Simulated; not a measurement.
Input of the run:

```
crystal:
  lattice:
    - [2.9980981541, 0.0, 0.0]
    - [0.0, 8.5603034253, 0.0]
    - [0.0, 0.0, 26.7154296779]
  atoms:
    - { symbol: Ge, position: [0.5, 0.9154305215, 0.2807366413] }
    - { symbol: Ge, position: [0.5, 0.6215626341, 0.2940370769] }
    - { symbol: Ge, position: [0.0, 0.2586702232, 0.3348312205] }
    - { symbol: Pt, position: [0.0, 0.5369931557, 0.3672736693] }
    - { symbol: Pt, position: [0.5, 0.0369931557, 0.3672736693] }
    - { symbol: Ge, position: [0.0, 0.8153160881, 0.3997161181] }
    - { symbol: Ge, position: [0.5, 0.4524236772, 0.4405102616] }
    - { symbol: Ge, position: [0.5, 0.1585557898, 0.4538106972] }
    - { symbol: Ge, position: [0.0, 0.7956633789, 0.4946048408] }
    - { symbol: Pt, position: [0.0, 0.0739863113, 0.5270472896] }
    - { symbol: Pt, position: [0.5, 0.5739863113, 0.5270472896] }
    - { symbol: Ge, position: [0.0, 0.3523092438, 0.5594897384] }
    - { symbol: Ge, position: [0.5, 0.9894168328, 0.6002838819] }
    - { symbol: Ge, position: [0.5, 0.6955489455, 0.6135843175] }
    - { symbol: Ge, position: [0.0, 0.3326565345, 0.654378461] }
    - { symbol: Pt, position: [0.0, 0.610979467, 0.6868209098] }
    - { symbol: Pt, position: [0.5, 0.110979467, 0.6868209098] }
    - { symbol: Ge, position: [0.0, 0.8893023994, 0.7192633587] }
basis:
  ecutwfc: 420
kpoints:
  mp_grid: { grid: [12, 4, 1] }
hamiltonian:
  xc: pbe
scf:
  occupations: { method: gaussian, width: 0.1 }
output:
  forces: true
  stress: true
  eigenvalues: true
  write_density: true
  write_potential: true
  elf: true
  volumetric_format: npy
efield:
  axis: 3
  dipole_correction: true
  ramp_width: 0.04
```

Command:
```bash
dft run input.yaml --threads 2 --pin off --max-ram 5120MiB --backend cpu --events-out ev --progress --plain --runs-dir out
```

What does the potential across the slab give for the work function?

The work function is 4.55 eV at the right face and 4.63 eV at the left. The vacuum levels differ by 0.09 eV, so the slab carries a dipole along its normal. The outermost atoms are 11.7 Å apart, which leaves 15.0 Å of vacuum in a cell 26.7 Å high.

The atoms aren't at rest in this cell (largest force 0.8 eV/Å), so the relaxed material can differ. Spin-orbit coupling is left out, which matters for Pt.

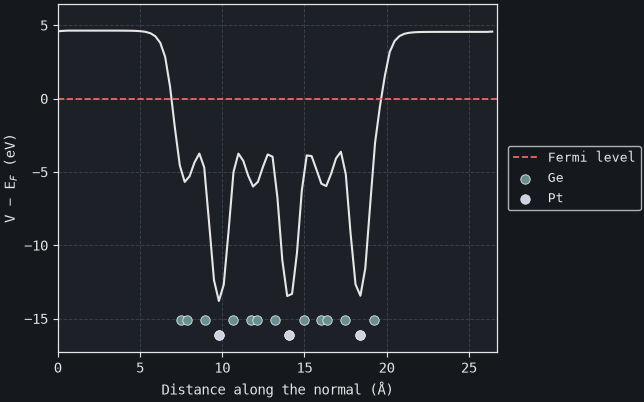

Plane-averaged electrostatic potential energy of an electron across the slab; circles at the bottom mark the heights of the atoms.

Run time: the PBE single point behind this (18 atoms in its input) took 51 s on 2 threads of AMD EPYC 9R45 (Zen 5), with a peak memory of 2.5 GiB. The host was shared with other jobs. The program was a development build.
